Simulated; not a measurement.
Take the following structure.

```yaml
crystal:
  lattice:
    - [4.86079, 0.00000, 0.00000]
    - [0.00000, 4.86079, 0.00000]
    - [0.00000, 0.00000, 4.86079]
  atoms:
    - { symbol: Zr, position: [0.00000, 0.00000, 0.00000] }
    - { symbol: O, position: [0.25000, 0.75000, 0.75000] }
    - { symbol: O, position: [0.25000, 0.25000, 0.75000] }
    - { symbol: Zr, position: [0.00000, 0.50000, 0.50000] }
    - { symbol: O, position: [0.25000, 0.25000, 0.25000] }
    - { symbol: O, position: [0.25000, 0.75000, 0.25000] }
    - { symbol: Zr, position: [0.50000, 0.00000, 0.50000] }
    - { symbol: O, position: [0.75000, 0.75000, 0.25000] }
    - { symbol: O, position: [0.75000, 0.25000, 0.25000] }
    - { symbol: Zr, position: [0.50000, 0.50000, 0.00000] }
    - { symbol: O, position: [0.75000, 0.25000, 0.75000] }
    - { symbol: O, position: [0.75000, 0.75000, 0.75000] }
```

### What crystal do these data define?

The stoichiometry is ZrO$_{2}$. The lattice is face-centred cubic and the space group Fm-3m (No. 225). The structure is of the kind named fluorite (CaF₂ type). The cell has 12 atoms, namely 4 Zr, 8 O. The polyhedra are ZrO8 cubes; they share edges. Around each Zr lie eight O in a cubic arrangement at 2.10 Å. Each O has four Zr in a tetrahedral arrangement at 2.10 Å. Some metal-metal contacts may not be counted. The bonds build a three-dimensional framework.

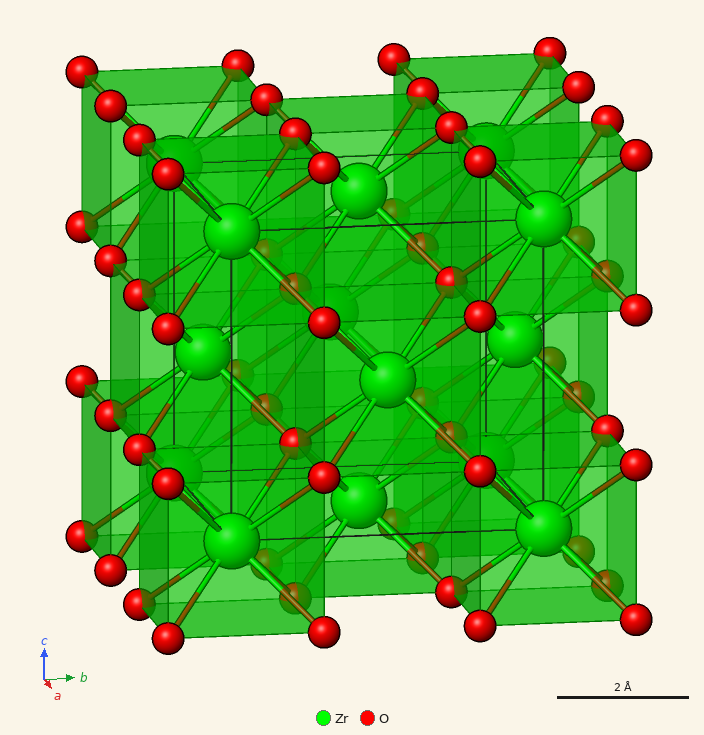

Shown here is a polyhedral view of the crystal, taken slightly off an axis. The edges of the conventional unit cell are marked. Some neighbours outside the box are added.

Starting structure: a structure as deposited in the Crystallography Open Database. The cell was then strained or its atoms displaced on purpose. An electronic-structure calculation with the program was run on it.

A run of the PBE phonon calculation behind this took 40 s (wall time) on one thread of Intel Xeon at 2.5 GHz (Skylake/Cascade Lake), with a peak memory of 0.51 GiB. Launch command: `dft run input.yaml --threads 1 --pin off --max-ram 3072MiB --backend cpu --events-out ev --progress --plain --runs-dir out`. The host was shared, and the program was a development build.
